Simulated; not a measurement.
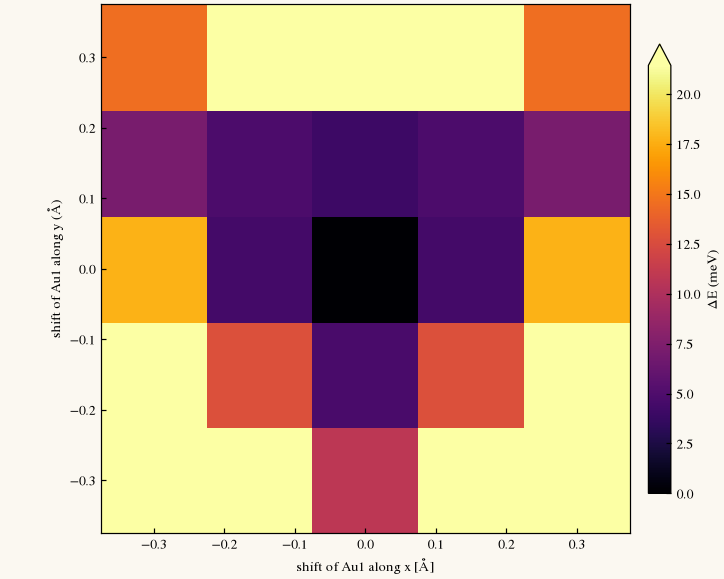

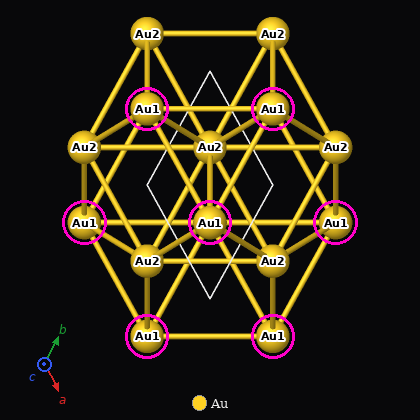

Energy landscape of Au (Cmcm, No. 63; 2 atoms in the cell). 
- Atom Au1 is moved over a plane while all other atoms and the cell stay fixed (its periodic images move with it) (x along [1 0 0], y along [0 1 0], z along [0 0 1] of the conventional cell).
- Coordinates scanned: (1) shift of Au1 along x; (2) shift of Au1 along y.
- Grid: 5 × 5 points; 15 points were computed and 10 follow by symmetry.
- Points are written as (first, second).
- All energies are given in meV per cell relative to the lowest grid point.
- The reference cell is the one listed in the database, not relaxed at this level.
- All numbers below come from an electronic-structure code, DFT PBEsol, scalar-relativistic, plane waves, PAW. Settings: cutoff 420 eV, k-mesh 20×20×10 in the order of the run's cell vectors, gaussian smearing 0.15 eV, no spin polarisation.

The picture shows one coloured cell a grid point, one colour for all values above the top of the scale. The second picture is the structure at the lowest point

> Where are the wells?

The lowest grid point is at (0.00 Å, 0.00 Å). No other kind of well shows on this grid. The highest grid point, (−0.30 Å, −0.30 Å), lies 59.3 meV above the lowest. Fitted over the points near the minimum, the curvatures are about 0.33 and 0.44 eV/Å² along the soft and the stiff direction.
